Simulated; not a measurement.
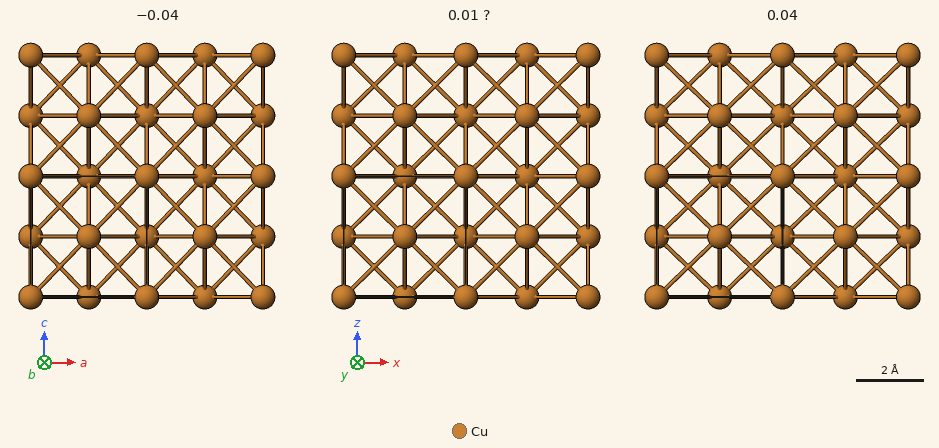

Solid Cu (Fm-3m): the cell is strained along x alone, with the atoms kept at their fractional coordinates. x, y and z are the Cartesian axes of the input. Style: ball-and-stick. Shown: the conventional cell (4 times the calculation's cell), repeated 2 × 2 × 2 with one cell outlined, along the b axis. Lengths and directions refer to the drawn axes.

All numbers below come from DFT PBE, scalar-relativistic, plane waves, PAW. Set-up: plane-wave cutoff 420 eV; k-point mesh 22 × 22 × 22; occupations gaussian; smearing width 0.15 eV; no spin polarisation. Energies (free energies at the smearing named) are counted from the cell as listed in its source, which wasn't relaxed.

```tsv
strain	ΔE (meV/atom)
−0.040	17.2
−0.030	10.6
−0.020	5.5
−0.010	2.0
0.000	0.0
0.010	?
0.020	0.1
0.030	2.1
0.035	3.5
0.040	5.2
```

Question: Fill in the missing row.

Answer: A straight line between the two neighbours gives 0.1 meV/atom. A cubic through the four nearest rows (−0.010, 0.000, 0.020, 0.030) gives, with Lagrange weights, (−0.1667)(2.0) + (0.6667)(0.0) + (0.6667)(0.1) + (−0.1667)(2.1) = −0.6 meV/atom. The calculation gives −0.6 meV/atom, so the cubic is right to the digits shown and the straight line 0.7 meV/atom too high, as the curve bends upwards here.

The whole profile:

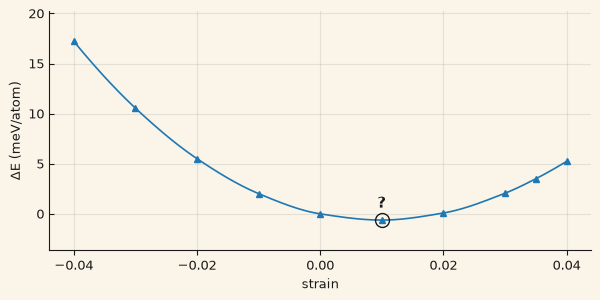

Timing: 10 of the runs behind this (PBE single point) took 4 to 11 s of wall time each (median 7.8 s), on one thread of Intel Xeon Platinum 8259CL (Skylake/Cascade Lake) or Intel Xeon Platinum 8488C (Sapphire Rapids). Launch command: `dft run input.yaml --threads 1 --pin off --max-ram 2560MiB --backend cpu --events-out ev --progress --plain --runs-dir out`. The hosts were shared, and the program was a development build.
